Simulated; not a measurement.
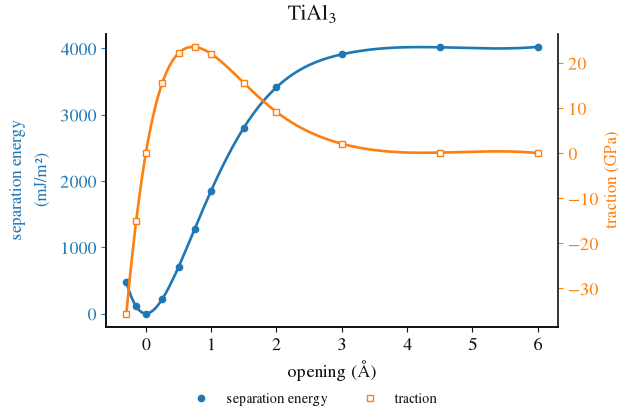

The figure shows the separation energy and traction against opening for TiAl₃, space group I4/mmm (No. 139).

Starting cell:
```
CELL_PARAMETERS angstrom
-3.81555 0.00000 0.00000
0.00000 -3.81555 0.00000
0.00000 0.00000 17.10799
ATOMIC_POSITIONS crystal
Ti 0.00000 0.00000 0.93750
Ti 0.50000 0.50000 0.68750
Ti 0.00000 0.00000 0.43750
Ti 0.50000 0.50000 0.18750
Al 0.00000 0.00000 0.18750
Al 0.50000 0.50000 0.93750
Al 0.00000 0.00000 0.68750
Al 0.50000 0.50000 0.43750
Al 0.50000 0.00000 0.31250
Al 0.00000 0.50000 0.06250
Al 0.50000 0.00000 0.81250
Al 0.00000 0.50000 0.56250
Al 0.00000 0.50000 0.31250
Al 0.50000 0.00000 0.06250
Al 0.00000 0.50000 0.81250
Al 0.50000 0.00000 0.56250
```

Method: rigid opening of a crystal across a plane by lengthening cell vector c along the normal, one cut a cell, unrelaxed, by plane-wave density functional theory with PAW datasets, free energies less that of the undisturbed cell; scalar-relativistic. Level: PBEsol, no spin polarisation.

- wave cutoff: 420 eV
- k mesh: 12×12×3
- occupations: Gaussian
- smearing width: 0.15 eV
- k shift: (0, 0, 0) (mesh steps)
- start: relaxed
- height of the cut: 0 (fraction of cell vector c)

Question: What work of separation does the curve reach?

Answer: The energy levels off at about 4020 mJ/m², the work of separating the two rigid halves, or 2010 mJ/m² for each new face on average.

Question: Does the undistorted structure sit at the bottom of the curve?

Answer: Yes: the energy rises on both sides of the starting structure, which is therefore a minimum along this path.

Question: How does the traction vary with opening?

Answer: It goes from −35.55 GPa at opening −0.30 Å to 0.01 GPa at 6.00 Å, not monotonically, with a high of 23.52 GPa at 0.75 Å.

Run times: 12 of the runs behind this (PBEsol single point; inputs of 16 atoms) took 13 to 24 s of wall time each (median 15 s), on 2 threads of AMD EPYC 9R45 (Zen 5). Launch command: `dft run input.yaml --threads 2 --pin off --max-ram 5120MiB --backend cpu --events-out ev --progress --plain --runs-dir out`. The hosts were shared, so the times are rough. The program was a development build.
